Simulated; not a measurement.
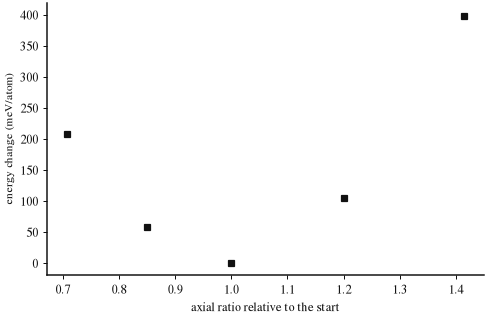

The plot gives the computed energy change against relative axial ratio.

Computed with an electronic-structure code: deformation of a crystal at fixed volume, lengths along the axis scaled against those across it, fractional coordinates fixed, by plane-wave density functional theory with PAW datasets, free energies less that of the undisturbed cell, pressure positive in compression; scalar-relativistic. Level: r2SCAN, no spin polarisation.

For which of these solids was it computed?
A. AlGaN₂, P-4m2 (No. 115), 10.9 Å³/atom, path tetragonal
B. Zr₂O, Pn-3m (No. 224), 19.0 Å³/atom, path tetragonal
C. GaN, P6_3mc (No. 186), 11.3 Å³/atom, path axial

Answer. B, Zr₂O: energy change from 0 meV/atom to 399 meV/atom. The others give: GaN, energy change from 0 meV/atom to 571 meV/atom; AlGaN₂, energy change from 0 meV/atom to 329 meV/atom.

For AlGaN₂, limits of the calculation: reference crystal is not relaxed; the atomic fractions, and in a volume scan the shape, are frozen while scaling, which makes layered, chain and framework solids too stiff.

For GaN, limits of the calculation: gap closes along the scan on a mesh chosen for the insulator; reference crystal is not relaxed; the atomic fractions, and in a volume scan the shape, are frozen while scaling, which makes layered, chain and framework solids too stiff.

Cost: 23 of the runs behind this (r2SCAN single point; inputs of 4 to 6 atoms) took 4.5 s to 1.9 min of wall time each (median 10 s), on one thread of various Arm Neoverse and Intel Xeon processors. Launch command: `dft run input.yaml --threads 1 --pin off --max-ram 2560MiB --backend cpu --events-out ev --progress --plain --runs-dir out`. The hosts were shared with other jobs. The program was a development build.
